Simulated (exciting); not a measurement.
**Energy of LiBe along an even scaling of the cell**

System: LiBe (Pm-3m, 2 atoms in the cell).
Method: Kohn-Sham DFT of a periodic cell, PBEsol, all-electron LAPW+lo, shipped species files, no spin polarisation (exciting sodium).

The 7 runs differ only in the geometry, by an even scaling of the cell at fixed fractional positions. The structure derives from a Materials Project entry.

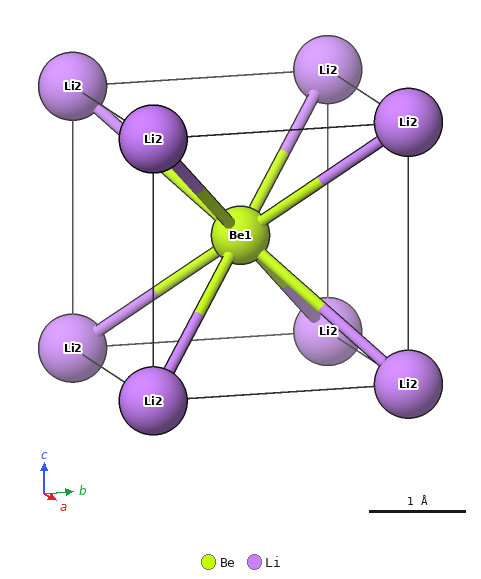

Figure 1. The structure of run 4 (ball-and-stick view of the cell of the calculation, seen slightly off an axis; atoms are numbered from 1 in the order of the input). An atom can appear more than once, as a periodic image.

**Input of run 4**
```
<input>
  <title>LiBe</title>
  <structure speciespath="./" tshift="false">
    <crystal scale="1">
      <basevect>5.312309264420 0.000000000000 0.000000000000</basevect>
      <basevect>0.000000000000 5.312309264420 0.000000000000</basevect>
      <basevect>0.000000000000 0.000000000000 5.312309264420</basevect>
    </crystal>
    <species speciesfile="Be.xml" rmt="1.45">
      <atom coord="0.500000000000 0.500000000000 0.500000000000"/>
    </species>
    <species speciesfile="Li.xml" rmt="1.7">
      <atom coord="0.000000000000 0.000000000000 0.000000000000"/>
    </species>
  </structure>
  <groundstate do="fromscratch" ngridk="9 9 9" rgkmax="7" gmaxvr="14" lmaxapw="10" lmaxmat="10" lmaxvr="8" xctype="GGA_PBE_SOL" stype="Fermi Dirac" swidth="0.00183747" nempty="10" ValenceRelativity="zora" epsengy="1e-05" epspot="1e-05" maxscl="60" tforce="true" outputlevel="normal"/>
</input>
```

Command:
```bash
OMP_NUM_THREADS=1 exciting_smp
```

Run 3 has the same physical settings and fractional positions; its lattice vectors (Å) are:
```
   2.792286    0.000000    0.000000
   0.000000    2.792286    0.000000
   0.000000    0.000000    2.792286
```

**Results, with one run withheld**

```tsv
run	volume per atom (Å³)	free energy per atom, from the lowest run given (meV)
1	10.441	5.78
2	10.663	2.31
3	10.886	?
4	11.108	0.00
5	11.330	0.93
6	11.552	3.08
7	11.774	6.37
```

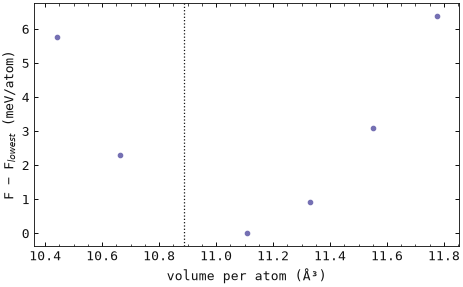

Figure 2. Free energy per atom of the runs given; the dotted line marks run 3.

Estimate the energy of run 3 from the others.

A cubic polynomial in V^(−2/3) (the Birch–Murnaghan form), fitted to the 6 runs given, misses them by under 0.01 meV per atom. With x = V^(−2/3) − 0.20063 Å⁻², it reads F = 0.032486 − 146.26 x + 94292 x² − 1.8453e+05 x³ (meV per atom). At run 3 it gives 0.42 meV per atom, and the run itself gives 0.42. The fit has its minimum at 11.063 Å³ per atom, where V d²F/dV² gives 49 GPa: the bulk modulus at this level, since symmetry fixes the shape and the positions.

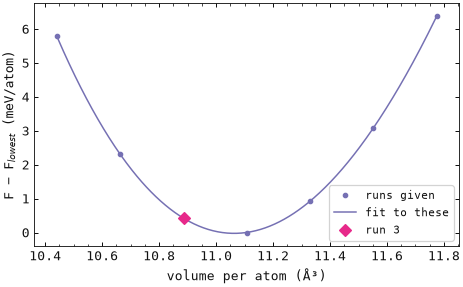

Figure 3. The fit and the withheld run.

**Some lines of the output (run 3)**
```
[...]
 DOS at Fermi energy (states/Ha/cell)       :        32.79342030
 Absolute change in total energy   (target) :  0.300456E-04  ( 0.100000E-04)
 Total energy                               :       -22.11308724
 Fermi energy                               :         0.11430586
 DOS at Fermi energy (states/Ha/cell)       :        32.79338949
 Absolute change in total energy   (target) :  0.783168E-05  ( 0.100000E-04)
 Total energy                               :       -22.11308588
 Fermi energy                               :         0.11430589
 DOS at Fermi energy (states/Ha/cell)       :        32.79338296
 Absolute change in total energy   (target) :  0.136722E-05  ( 0.100000E-04)
 DOS at Fermi energy (states/Ha/cell)       :        32.79339323
 Absolute change in total energy   (target) :  0.700562E-08  ( 0.100000E-04)
 Total energy                               :       -22.11308589
 DOS at Fermi energy (states/Ha/cell)       :        32.79337898
```

Wall time of the runs with 2 atoms in the input: PBEsol equation of state (6 runs), 29 to 37 s each; PBEsol single point, 34 s. They ran on one thread of Arm Neoverse V2. This isn't a like-for-like benchmark. The hosts were shared, so the times are rough.
